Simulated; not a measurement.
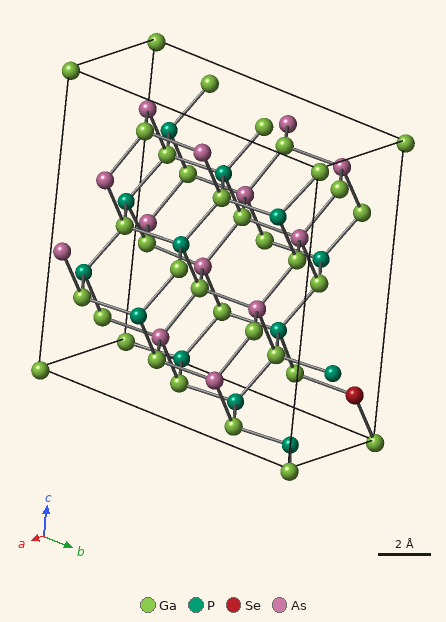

The input geometry (ball-and-stick view of the cell of the calculation, seen slightly off an axis). An atom can appear more than once, as a periodic image.

Run report: Ga₂₄As₁₁P₁₂Se (charge +1), geometry relaxation (part 1 of 3)

Ga₂₄As₁₁P₁₂Se (defect cell, 48 atoms in the cell, total charge +1), computed with DFT PBE, scalar-relativistic, plane waves, PAW, no spin polarisation.

The structure derives from a Materials Project entry. It belongs to a series of runs on one base structure; here: Se on a As site (a), charge +1, atoms relaxed at the host's cell.

## What the program printed
```
Engine: dft, x86_64-unknown-linux-gnu
Pseudopotentials: kind: paw
Pseudopotential: Ga, paw, valence charge 13, recommended cutoff 420 eV (normal), Ga.paw
Pseudopotential: P, paw, valence charge 5, recommended cutoff 420 eV (normal), P.paw
Pseudopotential: Se, paw, valence charge 16, recommended cutoff 420 eV (normal), Se.paw
Pseudopotential: As, paw, valence charge 15, recommended cutoff 420 eV (normal), As.paw
Functional definition: PBE
  parameter kappa = 0.804
  parameter beta = 0.06672455060314922
  exchange = pbe_x(kappa = kappa, mu = beta*pi^2/3)
  correlation = pbe_c(beta = beta)
Crystal: 48 atoms, lattice volume = 1067.728 Å³
Basis set: ecut = 420 eV, 20869 PW (Γ), exchange–correlation on 144×144×160 points (8 copies of the dense FFT grid, shifted against one another)
Bands: 332, of which v1, the nominal top of the filled ones, is band 276 counted from 1 (275 counted from 0)
Symmetry: 2 space group operations
Space group: Cm (ITA 8), of the structure as read, at distance tolerance 1.0e-4 Å
k-points: 4 of 8 (time reversal used)
Non-local potential: Ga, projectors of the file, l = 0: 2, l = 1: 2, l = 2: 3, l = 3: 1
Non-local potential: P, projectors of the file, l = 0: 2, l = 1: 2, l = 2: 2
Non-local potential: Se, projectors of the file, l = 0: 2, l = 1: 2, l = 2: 3, l = 3: 1
Non-local potential: As, projectors of the file, l = 0: 2, l = 1: 2, l = 2: 3, l = 3: 1
PAW form: soft (Blöchl's): semilocal exchange-correlation on the pseudo side does not see the compensation charge
PAW one-centre angular grid: Ga, 590 points (default); XC on 64 Gauss nodes
PAW one-centre angular grid: P, 110 points (default); XC on 64 Gauss nodes
PAW one-centre angular grid: Se, 590 points (default); XC on 64 Gauss nodes
PAW one-centre angular grid: As, 590 points (default); XC on 64 Gauss nodes
Initial density: superposition of atomic densities (neutral atoms scaled as one to the charged cell's electrons: chi_scale 0, normalization atom), corrected by the library's trained network
Initial wavefunctions: pseudopotential atomic-orbital guess
Functional: x = pbe(κ = 0.804, μ = 0.2195149727645171), c = pbe(β = 0.06672455060314922)
SCF iter   1: F=—  HF=-158773.676958 eV  |F-HF|=—  |Δ(HF+E_count)|=         —  Δρ=7.11e-3  dr2=4.68e-1  ethr=1.77e-3  ⟨swp⟩=6.2  Hψ=5051  notcnv=0  defer=49
preconditioner: auto → Resta (q_TF=auto, 2.444 Å⁻¹)  ε∞=3.8  [insulator: Δε(μ)=1.391 eV  Ē_g=14.157 eV  σ=0.010 eV  W_gap=1.00  n_scr=262 (ndim 8)  ℏωp=23.6 eV  f_vac=0.051  D(μ)=0.00/eV (n_scr^D=0)  ε∞_Penn≈3.8]
SCF iter   2: F=—  HF=-158773.500492 eV  |F-HF|=—  |Δ(HF+E_count)|=   1.76e-1  Δρ=1.69e-3  dr2=3.28e-2  ethr=8.48e-5  ⟨swp⟩=3.0  Hψ=2432  notcnv=0  defer=203
SCF iter   3: F=—  HF=-158773.478216 eV  |F-HF|=—  |Δ(HF+E_count)|=   2.23e-2  Δρ=1.25e-3  dr2=1.42e-2  ethr=5.94e-6  ⟨swp⟩=3.5  Hψ=2022  notcnv=0  defer=203
SCF iter   4: F=—  HF=-158773.475389 eV  |F-HF|=—  |Δ(HF+E_count)|=   2.83e-3  Δρ=3.27e-4  dr2=7.39e-4  ethr=2.58e-6  ⟨swp⟩=2.2  Hψ=2166  notcnv=0  defer=203
SCF iter   5: F=—  HF=-158773.476310 eV  |F-HF|=—  |Δ(HF+E_count)|=   9.21e-4  Δρ=1.08e-4  dr2=1.00e-4  ethr=1.34e-7  ⟨swp⟩=2.0  Hψ=2295  notcnv=0  defer=203
SCF iter   6: F=—  HF=-158773.476301 eV  |F-HF|=—  |Δ(HF+E_count)|=   8.58e-6  Δρ=3.24e-5  dr2=1.09e-5  ethr=2.83e-9  ⟨swp⟩=18.5  Hψ=15514  notcnv=0
SCF iter   7: F=-158773.476301 eV  HF=-158773.476299 eV  |F-HF|=2.19e-6  |Δ(HF+E_count)|=   2.81e-6  Δρ=1.02e-5  dr2=1.57e-6  ethr=1.97e-9  ⟨swp⟩=11.0  Hψ=12963  notcnv=0
SCF 1 converged in 7 iterations: F = -158773.476301 eV  dr2 = 1.57e-6
  greatest PAW one-centre occupation: 1.000 electrons in one spin orbital (limit 2), on the Se atom at site 36 (counted from 0), in its partial waves of l = 2
relax step   1: F+E_penalty+E_count = -158773.47630075 eV  Δ(F+E_penalty+E_count) = +0.000e0 eV  max|allowed force component| = 1.163e-1 eV/Å  Δτ_max = 0.0000 Å  (7 SCF iters, dr2 threshold 1.56e-5 eV, accepted)
Initial density: handed on by an earlier stage of this run
Initial wavefunctions: those handed on with the density
iter 1 solved again at ethr=1.05e-6 eV; its pass at ethr=3.10e-3 eV (dr2=5.81e-3 eV) is discarded
SCF iter   1: F=—  HF=-158773.487523 eV  |F-HF|=—  |Δ(HF+E_count)|=         —  Δρ=9.64e-4  dr2=5.93e-3  ethr=1.05e-6  ⟨swp⟩=2.2  Hψ=3357  notcnv=0  defer=203
preconditioner: auto → Resta (q_TF=auto, 2.444 Å⁻¹)  ε∞=3.9  [insulator: Δε(μ)=1.385 eV  Ē_g=13.971 eV  σ=0.010 eV  W_gap=1.00  n_scr=262 (ndim 8)  ℏωp=23.6 eV  f_vac=0.046  D(μ)=0.00/eV (n_scr^D=0)  ε∞_Penn≈3.9]
SCF iter   2: F=—  HF=-158773.486338 eV  |F-HF|=—  |Δ(HF+E_count)|=   1.18e-3  Δρ=4.74e-4  dr2=1.25e-3  ethr=1.05e-6  ⟨swp⟩=2.0  Hψ=1995  notcnv=0  defer=203
SCF iter   3: F=—  HF=-158773.486149 eV  |F-HF|=—  |Δ(HF+E_count)|=   1.89e-4  Δρ=8.90e-5  dr2=1.07e-4  ethr=2.27e-7  ⟨swp⟩=2.0  Hψ=1989  notcnv=0  defer=203
SCF iter   4: F=—  HF=-158773.486161 eV  |F-HF|=—  |Δ(HF+E_count)|=   1.25e-5  Δρ=4.19e-5  dr2=2.23e-5  ethr=1.93e-8  ⟨swp⟩=2.0  Hψ=1989  notcnv=0  defer=203
SCF iter   5: F=—  HF=-158773.486150 eV  |F-HF|=—  |Δ(HF+E_count)|=   1.18e-5  Δρ=1.54e-5  dr2=2.62e-6  ethr=4.05e-9  ⟨swp⟩=2.0  Hψ=1989  notcnv=0  defer=203
SCF iter   6: F=-158773.486151 eV  HF=-158773.486151 eV  |F-HF|=1.84e-7  |Δ(HF+E_count)|=   1.11e-6  Δρ=3.88e-6  dr2=2.36e-7  ethr=1.53e-10  ⟨swp⟩=16.5  Hψ=12596  notcnv=0
SCF 2 converged in 6 iterations: F = -158773.486151 eV  dr2 = 2.36e-7
relax step   2: F+E_penalty+E_count = -158773.48615083 eV  Δ(F+E_penalty+E_count) = -9.850e-3 eV  max|allowed force component| = 2.259e-2 eV/Å  Δτ_max = 0.0140 Å  (6 SCF iters, dr2 threshold 8.45e-7 eV, accepted)
iter 1 solved again at ethr=4.29e-11 eV; its pass at ethr=3.10e-3 eV (dr2=2.37e-7 eV) is discarded
SCF iter   1: F=—  HF=-158773.486133 eV  |F-HF|=—  |Δ(HF+E_count)|=         —  Δρ=3.88e-6  dr2=2.37e-7  ethr=4.29e-11  ⟨swp⟩=1.0  Hψ=3088  notcnv=0
preconditioner: auto → Resta (q_TF=auto, 2.444 Å⁻¹)  ε∞=3.9  [insulator: Δε(μ)=1.392 eV  Ē_g=13.970 eV  σ=0.010 eV  W_gap=1.00  n_scr=262 (ndim 8)  ℏωp=23.6 eV  f_vac=0.046  D(μ)=0.00/eV (n_scr^D=0)  ε∞_Penn≈3.9]
SCF iter   2: F=—  HF=-158773.486151 eV  |F-HF|=—  |Δ(HF+E_count)|=   1.76e-5  Δρ=2.62e-6  dr2=1.08e-7  ethr=4.29e-11  ⟨swp⟩=2.0  Hψ=1609  notcnv=0
SCF iter   3: F=-158773.486151 eV  HF=-158773.486151 eV  |F-HF|=1.51e-8  |Δ(HF+E_count)|=   1.22e-7  Δρ=1.24e-6  dr2=2.22e-8  ethr=1.81e-11  ⟨swp⟩=8.0  Hψ=7628  notcnv=0
SCF 3 converged in 3 iterations: F = -158773.486151 eV  dr2 = 2.22e-8
relax step   3: F+E_penalty+E_count = -158773.48615087 eV  Δ(F+E_penalty+E_count) = -3.958e-8 eV  max|allowed force component| = 2.259e-2 eV/Å  Δτ_max = 0.0000 Å  (3 SCF iters, accepted)
```

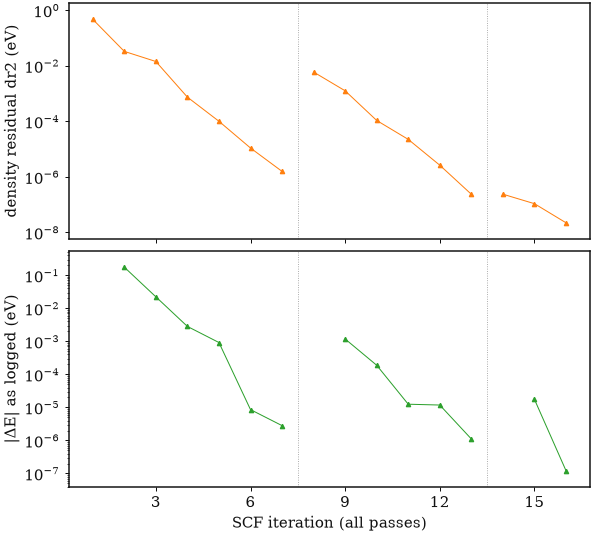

Convergence of the self-consistent field: density residual dr2 and size of the energy change against the SCF iteration. The dotted lines part the SCF passes of the relaxation: geometry steps, rejected trials and re-solves on a re-selected basis. The passes take 7, 6 and 3 iterations.

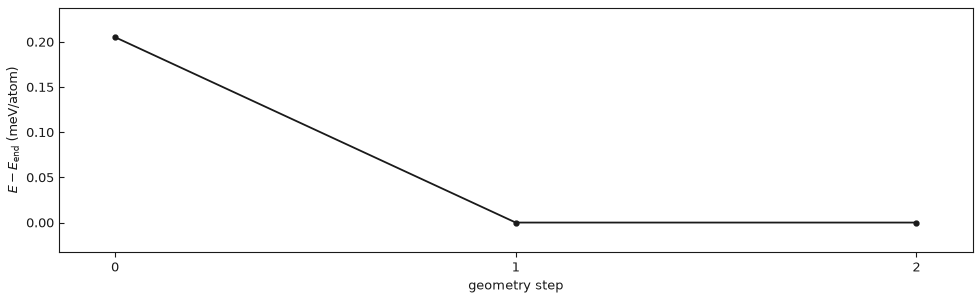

Progress of the relaxation, step by step (the first geometry is step 0 here and step 1 in the log). Over 2 geometry steps the energy falls by 0.2 meV per atom. Largest force component: 0.12 eV/Å at the start, 0.023 eV/Å at the end. The atom that moves furthest is Ga7 (0.014 Å). Largest moves by element: Ga 0.014 Å, P 0.007 Å, As 0.004 Å, Se 0.003 Å. The cell doesn't change. Among the contacts that change: Ga7–Se37 2.611 → 2.597 Å, Ga10–As47 2.492 → 2.484 Å, Ga2–P29 2.418 → 2.425 Å, Ga13–P25 2.387 → 2.393 Å. (Atoms are counted from 1 in the order of the input.)

```
SCF converged after 3 iterations
Free energy (F): -158773.486151 eV
Harris-Foulkes:  -158773.486151 eV  (|F-HF|=1.51e-8)
Internal energy: -158773.486151 eV  (E = F + TS)
E sigma→0 (E₀):  -158773.486151 eV
Fermi energy:    7.722096 eV
--- Per-component energies (eV) ---
  E_band       = -4836.530982
  E_kinetic    = 4845.276111
  E_local      = -78044.201670  (includes V_loc(G=0)·N_el)
  E_nonlocal   = 2630.623883
  E_hartree    = 38002.897560
  E_xc         = -3352.343355
  E_vxc        = -3066.030267  (∫ρ·V_xc dr)
  E_paw        = -76673.832959  (= ΣΔE_a)
  E_vpaw       = -7207.987515  (= ΣTr[D̂ρ^β])
  E_aug_tail   = -0.002945  (compensation charges beyond the density's cutoff)
  E_ewald      = -46181.902777
  E_smearing   = -0.000000  (= −TS)
  E_closure    = -0.000000  (closes the sum)
  E_deformation_potential = 13.304992  (in the stress; not in F)
  Σ components = -158773.486151   (vs F -158773.486151, Δ=0.00e0)
--- Forces (eV/Å), atoms counted from 1 ---
  atom   1  Ga     0.00000000    -0.00372525    -0.00074008
  atom   2  Ga     0.00558432    -0.01005634     0.00503592
  atom   3  Ga     0.00144022    -0.00997452    -0.00151260
  atom   4  Ga    -0.00144022    -0.00997452    -0.00151260
  atom   5  Ga     0.00391373    -0.01129100     0.00192594
  atom   6  Ga     0.00000000    -0.00900073     0.00382482
  atom   7  Ga     0.00000000    -0.00982872     0.01084014
  atom   8  Ga    -0.00558432    -0.01005634     0.00503592
  atom   9  Ga     0.00000000    -0.00658837    -0.00002458
  atom  10  Ga    -0.00391373    -0.01129100     0.00192594
  atom  11  Ga    -0.00018033    -0.00979889     0.00602631
  atom  12  Ga     0.00018033    -0.00979889     0.00602631
  atom  13  Ga     0.00000000    -0.00528021     0.00137574
  atom  14  Ga     0.00147956    -0.00453424     0.00845600
  atom  15  Ga     0.00043608    -0.00726309     0.00640447
  atom  16  Ga    -0.00043608    -0.00726309     0.00640447
  atom  17  Ga     0.00513647    -0.00976979     0.01538256
  atom  18  Ga     0.00000000    -0.00421745     0.00823828
  atom  19  Ga     0.00000000    -0.00848444    -0.00097883
  atom  20  Ga    -0.00147956    -0.00453424     0.00845600
  atom  21  Ga     0.00000000    -0.00198364     0.01423932
  atom  22  Ga    -0.00513647    -0.00976979     0.01538256
  atom  23  Ga    -0.00152157    -0.00297123     0.01164716
  atom  24  Ga     0.00152157    -0.00297123     0.01164716
  atom  25  P      0.00000000     0.01964666     0.00723304
  atom  26  P     -0.00486519     0.01219242     0.00473493
  atom  27  P      0.00133615     0.00792900     0.00175565
  atom  28  P     -0.00133615     0.00792900     0.00175565
  atom  29  P     -0.00547912     0.00833183    -0.00070262
  atom  30  P      0.00000000     0.00894878     0.00551834
  atom  31  P      0.00000000     0.01110280     0.01514964
  atom  32  P      0.00486519     0.01219242     0.00473493
  atom  33  P      0.00000000     0.00787448    -0.00605985
  atom  34  P      0.00547912     0.00833183    -0.00070262
  atom  35  P     -0.00137247     0.01181822     0.00270034
  atom  36  P      0.00137247     0.01181822     0.00270034
  atom  37  Se     0.00000000     0.00839351    -0.02258847
  atom  38  As     0.00106712    -0.00275664    -0.01543394
  atom  39  As     0.00031644     0.00589983    -0.01263340
  atom  40  As    -0.00031644     0.00589983    -0.01263340
  atom  41  As     0.00063436     0.00642274    -0.01320808
  atom  42  As     0.00000000     0.00488068    -0.01340749
  atom  43  As     0.00000000     0.00611798    -0.01942215
  atom  44  As    -0.00106712    -0.00275664    -0.01543394
  atom  45  As     0.00000000     0.00134982    -0.01455354
  atom  46  As    -0.00063436     0.00642274    -0.01320808
  atom  47  As    -0.00352665     0.00622048    -0.01490102
  atom  48  As     0.00352665     0.00622048    -0.01490102
  max |Σ_I F_I| component: 3.44e-6 eV/Å
--- Charged-cell corrections in eV (Makov–Payne, q = +1.000 e, ε = [14.670, 14.670, 14.566]) ---
  F (periodic)     = -158773.486151  (uncorrected; the corrections below are reported, never added to it)
  E_corr1          = +0.138388  (monopole, q²α_M/2ε̄L, of the cell on which ε is isotropic)
  F Makov-Payne    = -158773.347763  (F + E_corr1; no measured alignment; for a localised charge, not one spread in a band: unchecked)
  no potential alignment in this run, which stands beside a crystal: run the host's input off dft write-host-input, and read the two finished runs by dft place-levels (neither reads a slab, a wire or a sheet, whose cell leaves a vacuum)
--- Band table (eV) ---
```

Run time: the PBE relaxation behind this (48 atoms in its input) took 2.8 min of wall time on 4 threads of Intel Xeon Platinum 8375C (Ice Lake), with a peak memory of 6.1 GiB. The command was `dft run input.yaml --threads 4 --pin off --max-ram 10240MiB --backend cpu --events-out ev --progress --plain --runs-dir out`. The machine was shared, so the time is rough. The program was a development build.
